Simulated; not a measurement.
**Run report: AlO₂, single-point calculation (part 2 of 2)**

The same run, continued: AlO₂ (Pnma, 12 atoms in the cell); DFT r2SCAN, scalar-relativistic, plane waves, PAW, spin-polarised; cutoff 500 eV, 2×6×4 k-mesh, Gaussian smearing of 0.1 eV, collinear spins. The structure derives from an entry of the Crystallography Open Database. It belongs to a series of runs on one base structure; here: structure reported for this formula (Pnma, No. 62).

Geometry of the input (Å; fractional positions):
```
9.4400  0.0000  0.0000
0.0000  2.8400  0.0000
0.0000  0.0000  4.4200
Al 0.1460  0.2500  0.9520
Al 0.8540  0.7500  0.0480
Al 0.3540  0.7500  0.4520
Al 0.6460  0.2500  0.5480
O  0.8010  0.2500  0.2870
O  0.1990  0.7500  0.7130
O  0.6990  0.7500  0.7870
O  0.3010  0.2500  0.2130
O  0.9440  0.2500  0.8020
O  0.0560  0.7500  0.1980
O  0.5560  0.7500  0.3020
O  0.4440  0.2500  0.6980
```

```
this state was not tested for a lower state beside it, because the mixer in use, unlike msr1, does not test its closes by its own steps (another_mixer; see scf.mixing.algorithm and scf.lower_state_search)
SCF converged after 21 iterations
Magnetization: 4.0000 μB (32.0000 up, 28.0000 down)
Absolute magnetization: 4.2974 μB (∫|ρ↑−ρ↓|, with the PAW one-centre terms)
Spin contamination: 0.0265 ħ² per cell (⟨S²⟩ above its minimum at these occupations)
Per-site moments (μB) at R_I (Å): [(-0.006822940057664533, 0.7586702429874014), (-0.006822940057664388, 0.7586702429874013), (-0.006822940057664446, 0.7586702429874014), (-0.006822940057664421, 0.7586702429874013), (0.2640497491376939, 0.7586702429874013), (0.2640497491376938, 0.7586702429874014), (0.2640497491376937, 0.7586702429874013), (0.26404974913769375, 0.7586702429874014), (0.6640638782709328, 0.8167588481187392), (0.6640638782709329, 0.8167588481187394), (0.6640638782709327, 0.8167588481187394), (0.6640638782709325, 0.8167588481187393)]
Free energy (F): -6717.043571 eV
Harris-Foulkes:  -6717.043571 eV  (|F-HF|=4.38e-8)
Internal energy: -6717.023852 eV  (E = F + TS)
E sigma→0 (E₀):  -6717.033712 eV
Entropy (-TS):   -0.019719 eV (-1.643 meV/atom)
Fermi energy:    4.776792 eV
--- Per-component energies (eV) ---
  E_band       = -127.182443
  E_kinetic    = 1515.930943
  E_local      = -2849.300296  (includes V_loc(G=0)·N_el)
  E_nonlocal   = 416.646168
  E_hartree    = 1006.545580
  E_xc         = -736.716240
  E_vxc        = -975.569135  (∫ρ·V_xc dr)
  E_paw        = -3172.501393  (= ΣΔE_a)
  E_vpaw       = -309.452392  (= ΣTr[D̂ρ^β])
  E_aug_tail   = 0.008313  (compensation charges beyond the density's cutoff)
  E_vtau       = 61.467298  (kinetic-family band-sum trace: ∫τ·v_τ [+ j·A + Jᵃ·Aᵃ] dr)
  E_ewald      = -2897.140968
  E_core_change = -0.495959  (= ΣΔE_core)
  E_smearing   = -0.019719  (= −TS)
  E_closure    = 0.000000  (closes the sum)
  Σ components = -6717.043571   (vs F -6717.043571, Δ=0.00e0)
--- Forces (eV/Å), atoms counted from 1 ---
  atom   1  Al    -0.36326130     0.00000000     0.22710793
  atom   2  Al     0.36326130     0.00000000    -0.22710793
  atom   3  Al     0.36326130     0.00000000     0.22710793
  atom   4  Al    -0.36326130     0.00000000    -0.22710793
  atom   5  O     -0.47028127     0.00000000     0.15594136
  atom   6  O      0.47028127     0.00000000    -0.15594136
  atom   7  O      0.47028127     0.00000000     0.15594136
  atom   8  O     -0.47028127     0.00000000    -0.15594136
  atom   9  O      0.52266431     0.00000000     1.43678694
  atom  10  O     -0.52266431     0.00000000    -1.43678694
  atom  11  O     -0.52266431     0.00000000     1.43678694
  atom  12  O      0.52266431     0.00000000    -1.43678694
  max |Σ_I F_I| component: 2.22e-16 eV/Å
--- Stress (GPa, compression-positive) ---
       -5.836993       0.000000       0.000000
        0.000000      -0.091398       0.000000
        0.000000       0.000000     -11.668179
  P = ⅓ Tr σ = -5.8655 GPa (-58.655 kbar)
--- Band table (eV; the first three rows and the last of 48) ---
  k-point 0 ↑: bands = ["-15.6277", "-15.0141", "-14.7424", "-13.6027", "-13.4383", "-13.3541", "-13.2532", "-13.1317", "-1.6665", "-1.2788", "-0.5471", "0.3749", "0.4755", "0.6123", "0.8530", "1.6394", "1.8661", "2.1878", "2.3967", "2.4244", "2.4413", "2.5407", "2.7846", "3.1239", "3.2169", "3.2208", "3.3739", "3.7199", "3.7783", "3.9955", "4.0901", "4.2849", "12.0500", "14.2540", "14.8606", "14.9543", "16.0661", "16.7830", "17.0069", "17.5104", "18.7391", "19.2867", "19.5497", "19.6326", "19.7180", "20.0782"]
  k-point 1 ↑: bands = ["-15.4569", "-14.9767", "-14.5549", "-13.6609", "-13.6124", "-13.5382", "-13.3159", "-13.2029", "-1.5338", "-0.7987", "-0.6986", "-0.1873", "-0.0259", "0.9647", "1.5473", "1.7613", "1.8514", "1.9950", "2.4123", "2.5538", "2.6619", "2.8967", "2.9927", "3.0999", "3.1102", "3.2258", "3.2823", "3.5052", "3.6982", "3.7521", "3.9606", "4.0690", "12.7964", "14.5959", "14.8886", "15.1323", "15.9282", "16.1473", "16.7412", "17.1879", "18.8679", "18.9703", "19.4358", "19.5864", "20.1465", "20.2459"]
  k-point 2 ↑: bands = ["-15.0993", "-15.0993", "-14.0723", "-14.0723", "-13.7768", "-13.7768", "-13.2859", "-13.2859", "-1.2898", "-1.2898", "0.0651", "0.0651", "0.1061", "0.1061", "1.6170", "1.6170", "2.2794", "2.2794", "2.6873", "2.6873", "2.8154", "2.8154", "2.8782", "2.8782", "3.0351", "3.0351", "3.5107", "3.5107", "3.7027", "3.7027", "3.7525", "3.7525", "14.1688", "14.1688", "15.4838", "15.4838", "15.7417", "15.7417", "16.1505", "16.1505", "19.2416", "19.2416", "19.6536", "19.6536", "19.9880", "19.9880"]
  k-point 23 ↓: bands = ["-12.8913", "-12.8913", "-12.8913", "-12.8913", "-12.1140", "-12.1140", "-12.1140", "-12.1140", "-0.8314", "-0.8314", "-0.8314", "-0.8314", "0.3702", "0.3702", "0.3702", "0.3702", "1.9280", "1.9280", "1.9280", "1.9280", "3.3415", "3.3415", "3.3415", "3.3415", "4.2497", "4.2497", "4.2497", "4.2497", "5.5534", "5.5534", "5.5534", "5.5534", "16.5216", "16.5216", "16.5216", "16.5216", "17.3165", "17.3165", "17.3165", "17.3165", "19.7265", "19.7265", "19.7265", "19.7265", "20.2420", "20.2420"]
--- Löwdin populations: 12 sites ---
  site symbol       q [e]    m [muB]
     0     Al      1.6561    -0.0628
     1     Al      1.6561    -0.0628
     2     Al      1.6561    -0.0628
     3     Al      1.6561    -0.0628
     4      O      6.7299     0.3123
     5      O      6.7299     0.3123
     6      O      6.7299     0.3123
     7      O      6.7299     0.3123
     8      O      6.5052     0.7592
     9      O      6.5052     0.7592
    10      O      6.5052     0.7592
    11      O      6.5052     0.7592
  spilling = 0.007248 (of n_electrons = 60.000000)
```

## File populations.tsv
```
# site	symbol	l	j	q_up	q_dn
# orbitals = lowdin
# n_electrons = 60.000000
# spilling = 0.007248
0	Al	0_3S	-	0.227913	0.245307
0	Al	1_3P	-	0.568768	0.614147
1	Al	0_3S	-	0.227913	0.245307
1	Al	1_3P	-	0.568768	0.614147
2	Al	0_3S	-	0.227913	0.245307
2	Al	1_3P	-	0.568768	0.614147
3	Al	0_3S	-	0.227913	0.245307
3	Al	1_3P	-	0.568768	0.614147
4	O	0_2S	-	0.826212	0.819899
4	O	1_2P	-	2.694862	2.388924
5	O	0_2S	-	0.826212	0.819899
5	O	1_2P	-	2.694862	2.388924
6	O	0_2S	-	0.826212	0.819899
6	O	1_2P	-	2.694862	2.388924
7	O	0_2S	-	0.826212	0.819899
7	O	1_2P	-	2.694862	2.388924
8	O	0_2S	-	0.872447	0.859053
8	O	1_2P	-	2.759757	2.013992
9	O	0_2S	-	0.872447	0.859053
9	O	1_2P	-	2.759757	2.013992
10	O	0_2S	-	0.872447	0.859053
10	O	1_2P	-	2.759757	2.013992
11	O	0_2S	-	0.872447	0.859053
11	O	1_2P	-	2.759757	2.013992
```

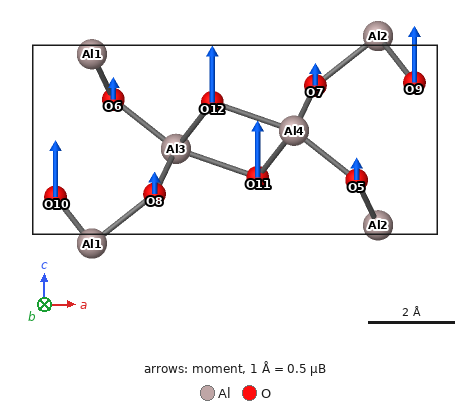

*Magnetic moments of the sites as blue arrows (ball-and-stick view of the cell of the calculation, along the b axis; atoms are numbered from 1 in the order of the input); small moments hardly show. The run is collinear, so the axis drawn is arbitrary.*

Site moments: O9, O10, O11, O12 (0.66 μB); O5, O6, O7, O8 (0.26 μB). They are counted near the atoms and needn't add up to the moment of the cell.

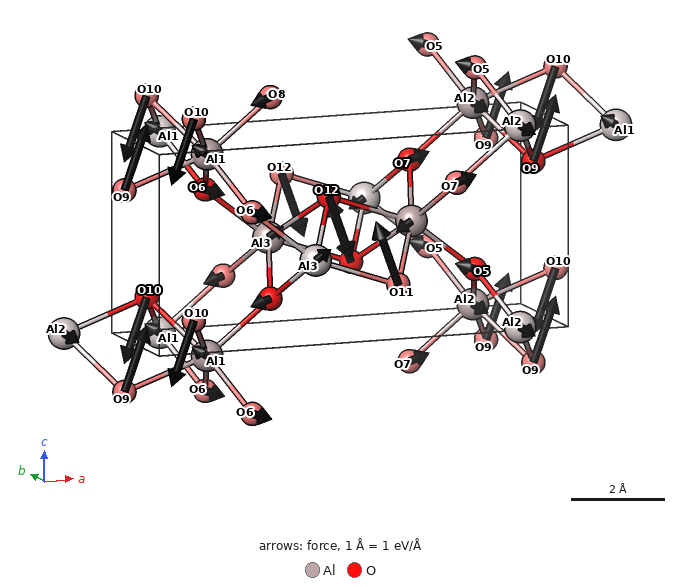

*Forces on the atoms as black arrows (ball-and-stick view of the cell of the calculation, seen slightly off an axis; neighbours outside the cell are drawn fainter; atoms are numbered from 1 in the order of the input).*

The largest act on O9, O10, O11, O12 (1.53 eV/Å); O5, O6, O7, O8 (0.50 eV/Å). The geometry is not a stationary point of this energy.

## Results in brief

```csv
quantity,value
outcome,converged
space group (tolerance 0.01 Å),Pnma (62)
electrons treated,60
free energy,−6717.0436 eV
Fermi energy,4.777 eV
gap on the k-point mesh,none (metallic)
net moment of the cell,4.00 μB
integrated absolute moment,4.30 μB
pressure,−5.87 GPa
largest force (length of the vector),1.529 eV/Å
wall time,1.7 min
peak memory,0.77 GiB
```

## Remarks

The electronic state found may not be the lowest one. Warnings of the run: no lower state was ruled out.

Hardware used: one thread of Arm Neoverse V2. The host was shared, and the program was a development build.
